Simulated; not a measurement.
System: a slab cut from AlP (slab content Al₅P₄), space group F-43m (No. 216).

The given structure:
```yaml
crystal:
  lattice:
    - [0.00000, 2.75340, 2.75340]
    - [2.75340, 0.00000, 2.75340]
    - [2.75340, 2.75340, 0.00000]
  atoms:
    - { symbol: Al, position: [0.00000, 0.00000, 0.00000] }
    - { symbol: P, position: [0.75000, 0.75000, 0.75000] }
```

Calculation: spacing and rumpling of the atomic planes of a slab cut from the relaxed bulk cell along the Miller plane (conventional indices), bottom to top, after all atoms relax, plane waves with PAW datasets, Γ-centred k mesh. Level: PBE, no spin polarisation.

- space group in which the indices count: 216
- Miller index h: 1
- Miller index k: 0
- Miller index l: 0
- top plane: Al
- bottom plane: Al
- planes: 9
- surface cell: (1, 1)
- slab thickness as cut: 11.01 Å
- vacuum: 15 Å
- surface area: 15.16 Å²
- surface a: 3.894 Å
- surface b: 3.894 Å
- surface angle: 90 °
- slab atoms: 9
- wave cutoff: 420 eV
- k mesh: 7×7×1
- occupations: Gaussian
- smearing width: 0.05 eV
- boundary: dipole corrected

Predict the spacing change of each pair of planes. The cases: 1–2; 2–3; 3–4; 4–5; 5–6; 6–7; 7–8; 8–9.

The least value, −0.005 Å, is that of 3–4 and 6–7, and the largest, 0.067 Å, that of 1–2 and 8–9. In rising order: 3–4 (−0.005), 6–7 (−0.005), 4–5 (0.000), 5–6 (0.000), 2–3 (0.011), 7–8 (0.011), 1–2 (0.067), 8–9 (0.067), in Å. The spacing to next, in Å, is 1.443 for 1–2, 1.388 for 2–3, 1.371 for 3–4, 1.377 for 4–5, 1.377 for 5–6, 1.371 for 6–7, 1.388 for 7–8 and 1.443 for 8–9. The content of the two planes is Al and P for 1–2, P and Al for 2–3, Al and P for 3–4, P and Al for 4–5, Al and P for 5–6, P and Al for 6–7, Al and P for 7–8 and P and Al for 8–9.

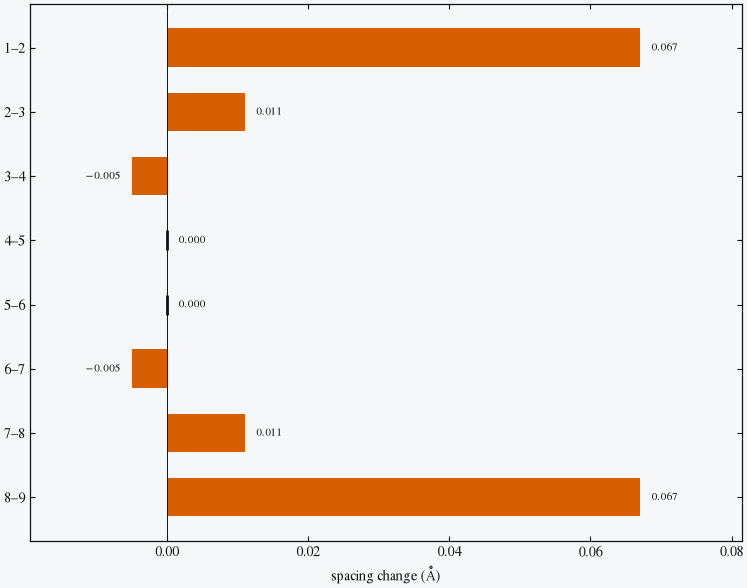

Limits of the calculation: polar or open-shell cut of an insulator, not reconstructed; xc potential rough in thin density.

Wall-clock times: PBE cell relaxation (2 atoms), 6.6 s on one thread of Arm Neoverse V1; PBE single point (2 runs, 2 to 9 atoms), 13 to 47 s each on one thread of Intel Xeon at 2.5 GHz (Skylake/Cascade Lake); PBE relaxation (9 atoms), 2.1 min on one thread of Intel Xeon at 2.5 GHz (Skylake/Cascade Lake). Launch command: `dft run input.yaml --threads 1 --pin off --max-ram 2560MiB --backend cpu --events-out ev --progress --plain --runs-dir out`. The times give a sense of scale, and aren't a controlled comparison. The hosts were shared with other jobs. The program was a development build.
